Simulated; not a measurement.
System: AlN, space group P6_3mc (No. 186).

Input of the run:
```
crystal:
  lattice:
    - [3.113, 0.0, 0.0]
    - [-1.5565, 2.695937082, 0.0]
    - [0.0, 0.0, 4.981]
  atoms:
    - { symbol: Al, position: [0.6666666667, 0.3333333333, 0.5] }
    - { symbol: Al, position: [0.3333333333, 0.6666666667, 0.0] }
    - { symbol: "N", position: [0.6666666667, 0.3333333333, 0.88] }
    - { symbol: "N", position: [0.3333333333, 0.6666666667, 0.38] }
hamiltonian:
  xc: pbesol
  pseudopotentials: { kind: paw }
kpoints:
  mp_grid: { grid: [10, 10, 6] }
scf:
  occupations: { method: fixed }
output:
  eigenvalues: true
dielectric:
  method: response
```

Command:
```bash
dft run input.yaml --threads 2 --pin off --max-ram 5632MiB --backend cpu --events-out ev --progress --plain --runs-dir out
```

How it was computed, with an electronic-structure code: Born effective charges by linear response at the zone centre, in units of the proton charge, Cartesian axes of the given cell; plane-wave DFT, no spin polarisation. Level: PBEsol.

```json
{"setting": "k mesh", "value": "10×10×6"}
{"setting": "occupations", "value": "fixed"}
{"setting": "potentials", "value": "built-in PAW"}
{"setting": "wave cutoff", "value": "420 eV"}
{"setting": "density cutoff", "value": "1680 eV"}
{"setting": "program settings", "value": "xc grid level 2, xc grid task field_response"}
```

What does the calculation give for the mean Born effective charge of each atom? The cases: Al 1; Al 2; N 1; N 2.

All are equal in size, 2.58 e, and the charges add up to 0.00 e. Al 1, Al 2, N 1 and N 2 are equally anisotropic; for Al 1: its diagonal components run from 2.53 to 2.68 e. The Born charge xx, in e, is 2.528 for Al 1, 2.528 for Al 2, −2.528 for N 1 and −2.528 for N 2. The Born charge zz, in e, is 2.684 for Al 1, 2.684 for Al 2, −2.684 for N 1 and −2.684 for N 2.

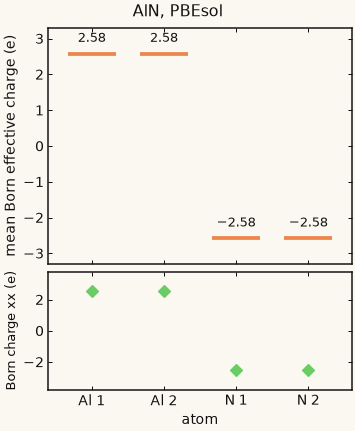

Time and hardware: the run behind this (4 atoms in its input) took 78 s (wall time) on 2 threads of Intel Xeon at 2.5 GHz (Skylake/Cascade Lake), with a peak memory of 0.62 GiB. The host was shared with other jobs. The program was a development build.
